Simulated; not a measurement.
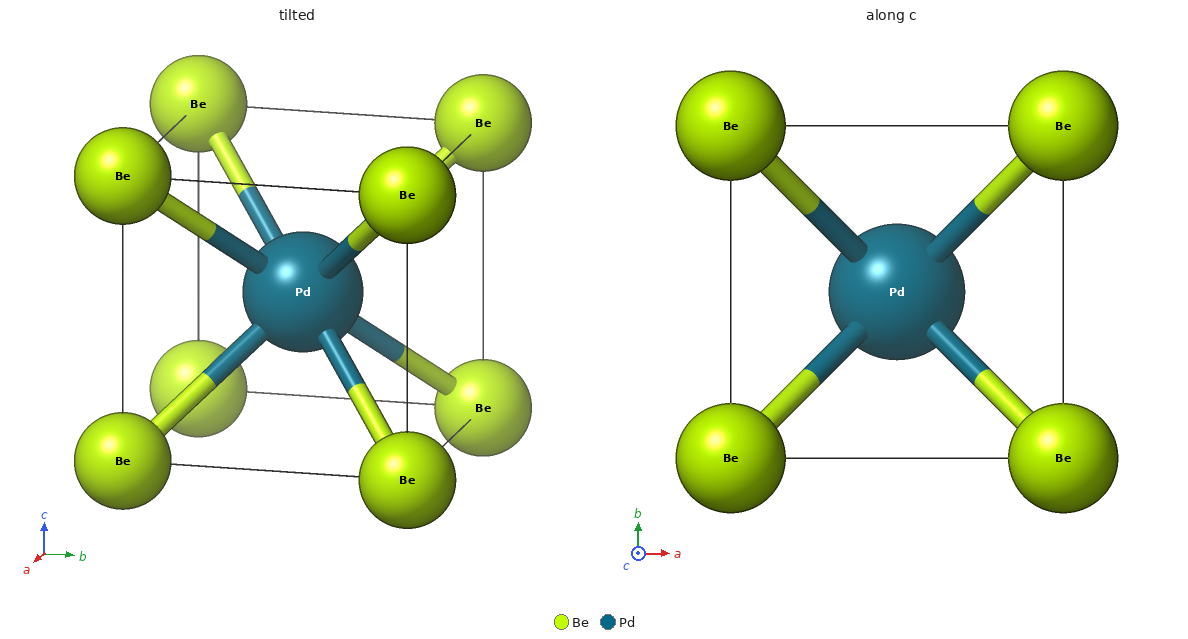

The image is a ball-and-stick drawing of a crystal, viewed slightly off an axis and along the c axis. The conventional unit cell is drawn as a box. Cell: a = 2.83 Å, b = 2.83 Å, c = 2.83 Å, α = 90.00°, β = 90.00°, γ = 90.00°.

Its origin is a structure as deposited in the Crystallography Open Database. Earlier steps of the study may have refined or changed the cell and positions. A calculation with the program used it as input.

### Describe the arrangement of the atoms.

The material is BePd. Space group Pm-3m (No. 221), lattice primitive cubic. The structure is of the kind named caesium chloride (CsCl, B2) type. Counting shared atoms by their share gives 1 Be, 1 Pd, or 2 atoms. Each Be atom has eight Pd in a cubic arrangement at about 2.4 Å around it. Pd is coordinated by eight Be in a cubic arrangement at about 2.4 Å. Some metal-metal contacts may not be counted. The bonds build a three-dimensional framework.

The calculation: DFT PBE, scalar-relativistic, plane waves, PAW, with a cutoff energy of 420 eV, k-grid 14×14×14, Gaussian smearing of 0.1 eV, no spin polarisation.

### Is it conducting or gapped at this level?

No gap: in this calculation bands cross the Fermi level.

### Give the Bader charge of each element.

Be +1.42 e; Pd -1.42 e.

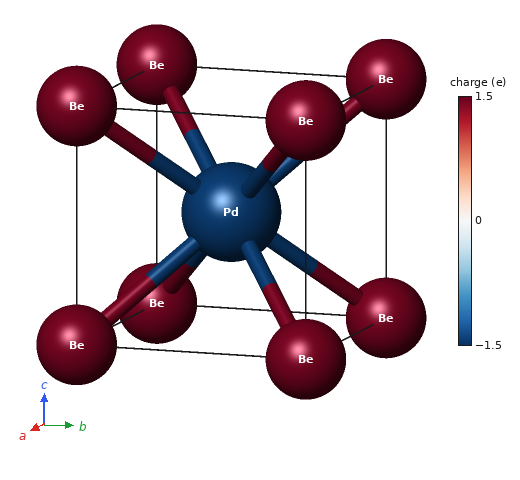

The atoms coloured by those charges. The run's cell of 2 atoms is drawn.

### Does this geometry sit at a stationary point of the energy?

Yes. All forces vanish to within 0.01 eV/Å. The pressure is 0.0 GPa, close to zero.

A run of the PBE single point behind this (2 atoms in its input) needed 17 s of wall time on one thread of Arm Neoverse V1. Command: `dft run input.yaml --threads 1 --pin off --max-ram 2560MiB --backend cpu --events-out ev --progress --plain --runs-dir out`. The host was shared with other jobs. The program was a development build.
